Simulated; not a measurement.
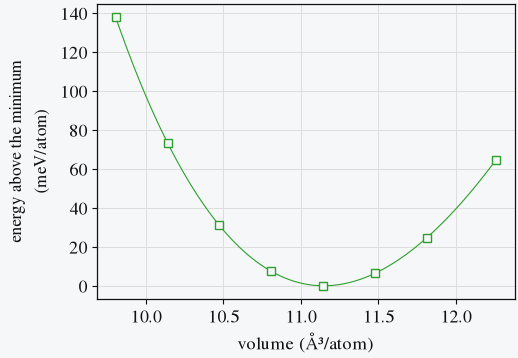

The picture above shows the energy above the minimum against volume for TiO, space group Pm-3m (No. 221).

The given structure:
```cif
data_structure
_symmetry_space_group_name_H-M 'P 1'
_symmetry_Int_Tables_number 1
_cell_length_a 4.0586
_cell_length_b 4.0586
_cell_length_c 4.0586
_cell_angle_alpha 90.000
_cell_angle_beta 90.000
_cell_angle_gamma 90.000
_cell_volume 66.85
loop_
_atom_site_label
_atom_site_type_symbol
_atom_site_fract_x
_atom_site_fract_y
_atom_site_fract_z
_atom_site_occupancy
Ti1 Ti 0.50000 0.50000 0.00000 1
Ti2 Ti 0.00000 0.50000 0.50000 1
Ti3 Ti 0.50000 0.00000 0.50000 1
O1 O 0.00000 0.50000 0.00000 1
O2 O 0.50000 0.00000 0.00000 1
O3 O 0.00000 0.00000 0.50000 1
```

How it was computed, with an electronic-structure code: third-order Birch-Murnaghan fit to density functional energies at scaled volumes of the given relaxed cell, shape and atoms relaxed at each volume (as far as symmetry leaves them free); energies count from the fitted minimum; plane waves with PAW datasets, Γ-centred k mesh. Level: r2SCAN, collinear spin.

- wave cutoff: 500 eV
- k mesh: 10×10×10
- occupations: Gaussian
- smearing width: 0.1 eV

From this curve and the settings, what does the calculation give for the pressure and largest moment at the same points?

The pressure falls from 36.77 GPa at volume 9.805 Å³/atom to −17.14 GPa at 12.256 Å³/atom, and changes sign near 11.14 Å³/atom. The largest moment rises from 0.06 μB at volume 9.805 Å³/atom to 0.32 μB at 12.256 Å³/atom.

```
volume (Å³/atom)  pressure (GPa)  largest moment (μB)
           9.805           36.77                 0.06
          10.139           25.25                 0.10
          10.473           15.55                 0.18
          10.808            7.18                 0.21
          11.142            0.03                 0.24
          11.476           -6.09                 0.27
          11.811          -11.33                 0.29
          12.256          -17.14                 0.32
```

Caveats: state may not be the lowest.

Wall-clock times with 6 atoms in the input, where recorded: r2SCAN single point (7 runs), 64 s to 2.4 min each; r2SCAN cell relaxation, 3.3 min. They ran on one thread of Arm Neoverse V2 or Intel Xeon at 2.5 GHz (Skylake/Cascade Lake). Launch command: `dft run input.yaml --threads 1 --pin off --max-ram 2560MiB --backend cpu --events-out ev --progress --plain --runs-dir out`. Each time covers all that its run computed. The hosts were shared, so the times are rough. The program was a development build.
